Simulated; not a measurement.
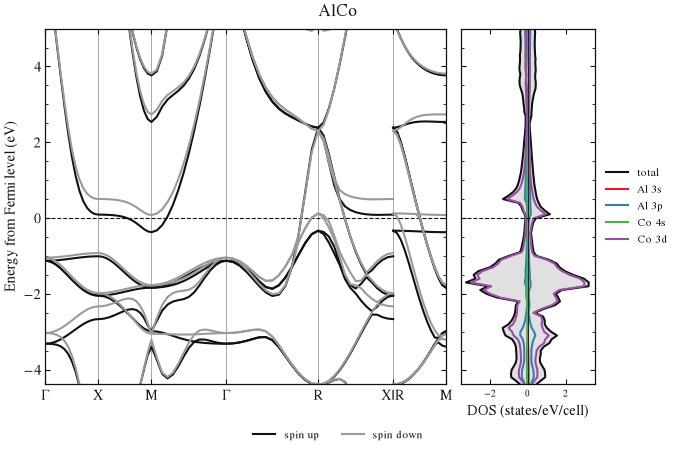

Describe the figure.

Band structure and density of states of AlCo, space group Pm-3m (No. 221), 2 atoms in the cell. DFT r2SCAN, scalar-relativistic, plane waves, PAW, spin-polarised, 14×14×14 k mesh, 500 eV cutoff, Gaussian smearing of 0.1 eV. Energies are counted from the Fermi level. The partial curves are projected on Löwdin-orthogonalised atomic shells. Spin-down states are drawn negative.

A metal: 2 spin-up and 3 spin-down bands cross the Fermi level along this path. At X the nearest levels lie 0.93 eV below and 0.09 eV above the Fermi level. The density of states at the Fermi level isn't well fixed here: it changes fast, and within 0.3 eV it runs from 0.38 to 1.3 per eV and cell. Over the range shown, the centre of the Co 3d weight lies 1.5 eV below the Fermi level, and about 80 % of the shell is filled.

The run may have settled in a state above the lowest, so this need not be the ground state.

The run behind this (2 atoms in its input, 2 SCF iterations) took 29 s of wall time on one thread of Intel Xeon 6975P-C (Granite Rapids). The host was shared, so the time is rough. The program was a development build.
